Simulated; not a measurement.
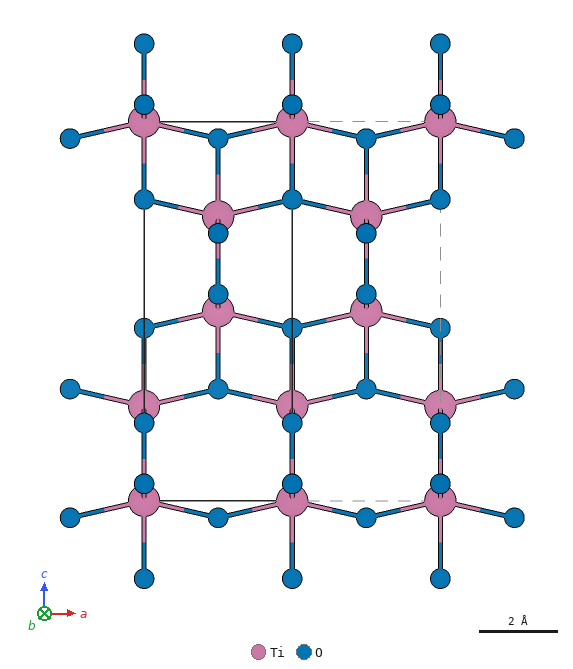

View along the b axis, drawn as a ball-and-stick model. The solid box is one conventional unit cell, and 2×2×1 cells are shown. Some atoms of the next cells are drawn as well.

Size of the cell: a = 3.818 Å, b = 3.818 Å, c = 9.775 Å, α = 90.00°, β = 90.00°, γ = 90.00°.

Bonds shown: O–Ti up to 2.47 Å (cut-off distances).

The composition is TiO₂.

Q: Identify the Bravais lattice.

A: Body-centred tetragonal.

Q: Describe the environment of the Ti atoms.

A: Each Ti has six O at about 2.0 Å. Some metal-metal contacts may not be counted.

Q: What is O bonded to?

A: Each O has three Ti at about 2.0 Å.

The structure comes from a structure listed in the Materials Project. Earlier steps of the study, as a rule a relaxation of our own, may have changed the cell and positions, so they can lie some per cent off the listed ones. A calculation with the program used it as input.

Timing: a run of the PBE+U phonon calculation behind this took 5.2 min on 4 threads of Arm Neoverse V2, with a peak memory of 2.8 GiB. The host was shared with other jobs. The program was a development build.
